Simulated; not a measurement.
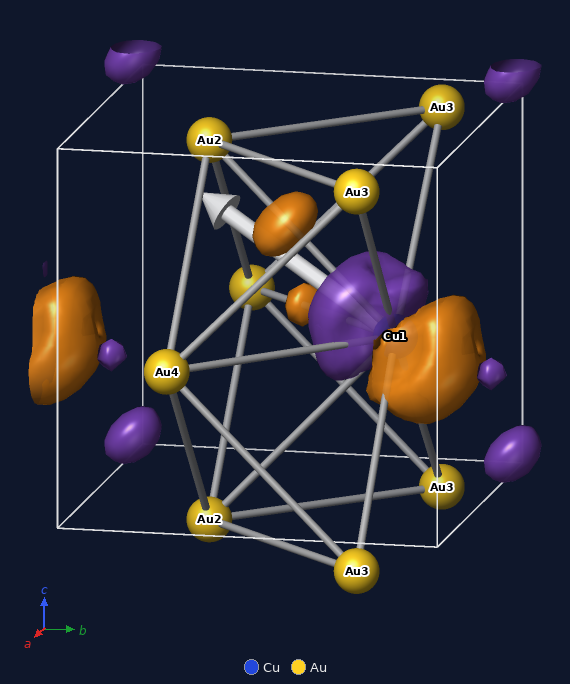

*CuAu$_{3}$. Cu1 was moved by 0.05 Å roughly along [0 −2 1] in the axes of the cell drawn (arrow, not to scale). Change of the density less the rigid motion of the neutral atom's own density: orange surfaces at +0.003 and purple ones at −0.003 e/Å³, in the cell of the calculation (origin moved) seen slightly off an axis.*

Space group Pm-3m; the calculation finds a residual pressure of about 8 GPa at this fixed cell.

The calculation used DFT PBE, scalar-relativistic, plane waves, PAW.

In a PAW calculation such maps are meaningful between the atoms, not at the nuclei.

### Describe the electronic response.

About 0.03 e is rearranged in the cell. Outside the cores the largest gain lies at the edge of the masked core of Cu, and the largest loss lies there too, on other sides.

### What restoring force does the calculation give for this move?

The force on it changes by 0.19 eV/Å along the move, against it: a stiffness of about 3.7 eV/Å² for this sublattice shift.

Run times: 2.6 min (moved atom) and 40 s (base cell), on 1 thread of Arm Neoverse N1, with other jobs on the host.
